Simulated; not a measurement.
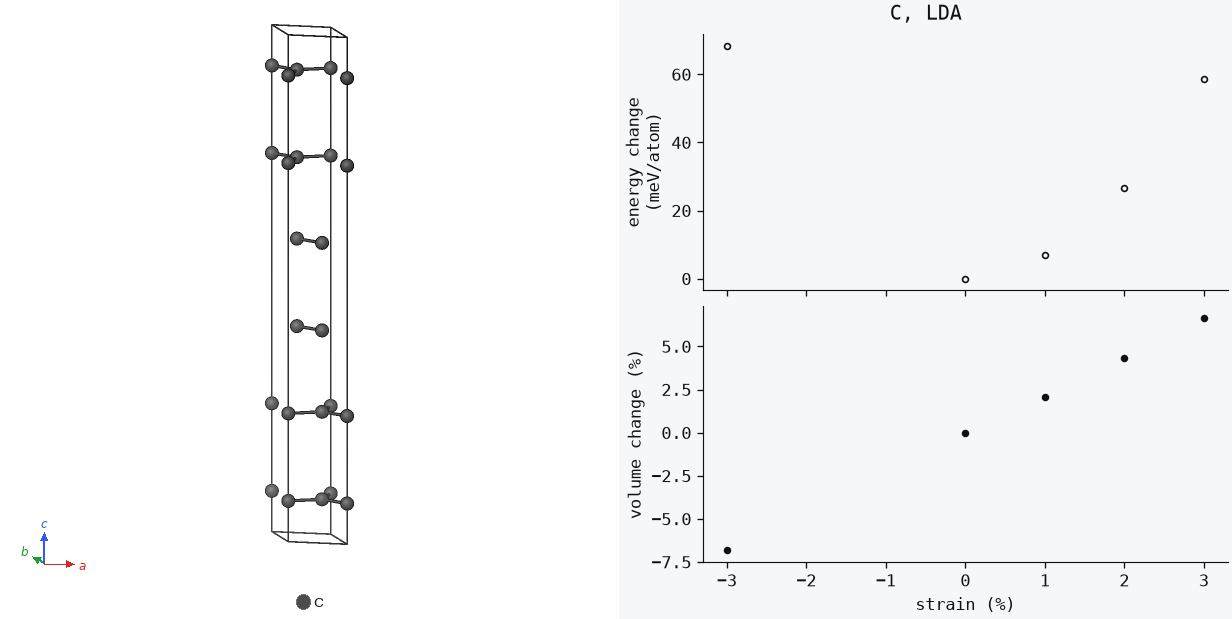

The figure shows the energy change and volume change against strain for C, space group R-3m (No. 166). The cell is drawn beside the plot.

Structure:
```xyz
12
Lattice="2.4448 0.0000 0.0000 -1.2224 2.1173 0.0000 0.0000 0.0000 20.7271" Properties=species:S:1:pos:R:3 pbc="T T T"
C     0.0000    0.0000   19.0624
C     0.0000    1.4115   19.0619
C     0.0000    0.0000   15.4833
C     0.0000    1.4115   15.4827
C     1.2224    0.7058    5.2444
C     0.0000    0.0000    5.2438
C     1.2224    0.7058    1.6652
C     0.0000    0.0000    1.6647
C     0.0000    1.4115   12.1534
C     1.2224    0.7058   12.1529
C     0.0000    1.4115    8.5742
C     1.2224    0.7058    8.5737
```

Computed with an electronic-structure code: energy, stress and cell of a relaxed crystal along a series of strains, atoms and what the cell freedom names relaxed within the symmetry; plane waves with PAW datasets, Γ-centred k mesh; energies extrapolated to zero smearing. Level: LDA, no spin polarisation.

wave cutoff 420 eV; k mesh 18×18×2; occupations Gaussian; smearing width 0.01 eV; strain kind biaxial in the ab plane; cell freedom length and tilt of c free.

The points at strain −2 % and −1 % are left out of the plot. What values does the calculation give there?

```csv
strain (%),energy change (meV/atom),volume change (%)
-2,29.55,-4.60
-1,7.19,-2.39
```

Keep in mind: a crossing between the sampled k points may be missed.

Wall time of the runs with 12 atoms in the input: LDA single point, 21 s on one thread of Arm Neoverse V1; LDA cell relaxation (6 runs), 84 s to 2.7 min each on one thread of virtual AMD Turin (Zen 5). Launch command: `dft run input.yaml --threads 1 --pin off --max-ram 2560MiB --backend cpu --events-out ev --progress --plain --runs-dir out`. Each time covers all that its run computed. The hosts were shared, and the program was a development build.
